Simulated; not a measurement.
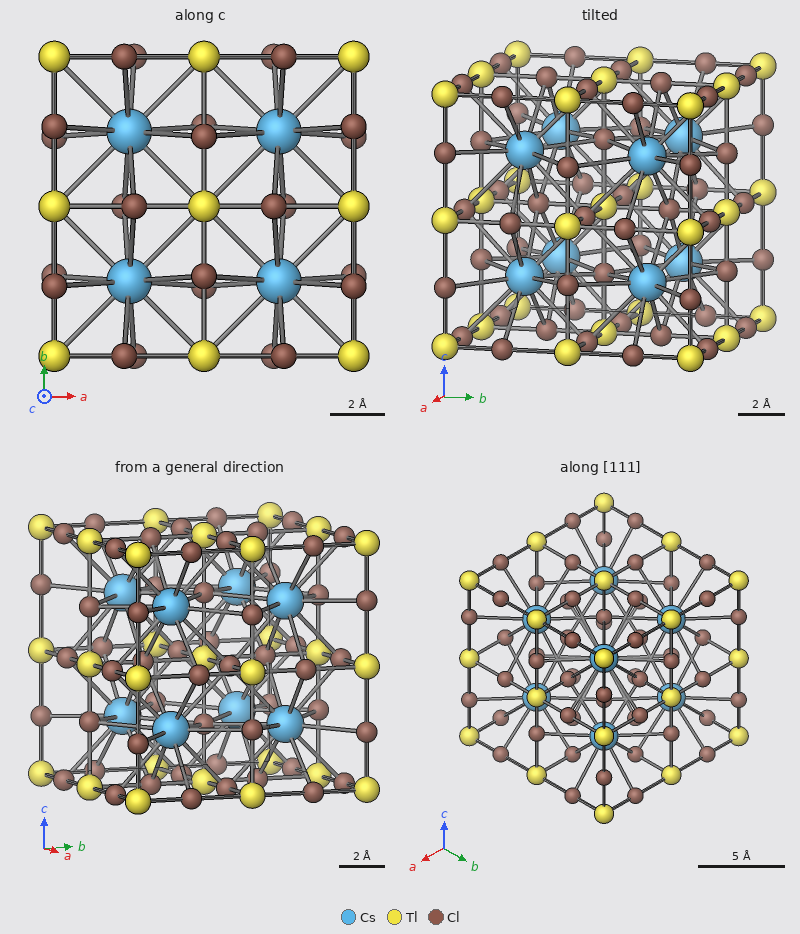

The image is a ball-and-stick drawing of a crystal, viewed along the c axis, slightly off an axis, from a general direction and along [111]. The frame is the conventional unit cell; atoms at its boundary are shown with their periodic copies.

Bonding distances used: Cl–Cs up to 4.50 Å, Cl–Tl up to 3.21 Å (cut-off distances).

The composition is CsTlCl₃.

> Which atoms are bonded to Cs?

Each Cs has twelve Cl in a cuboctahedral arrangement at about 4.0 Å.

> Give the coordination environment of Cl.

Each Cl has four Cs and two Tl in a distorted octahedral arrangement (about 4.0 Å to Cs, 2.6 to 3.0 Å to Tl).

> Describe the bonded network.

The bonds build a three-dimensional framework.

It goes back to a structure listed in the Materials Project. Earlier steps of the study may have refined or changed the cell and positions. It was run through an electronic-structure code as a DFT input.

Cost: the PBE single point behind this (10 atoms in its input) took 8.4 s on one thread of Arm Neoverse V2, with a peak memory of 0.57 GiB. The host was shared, and the program was a development build.
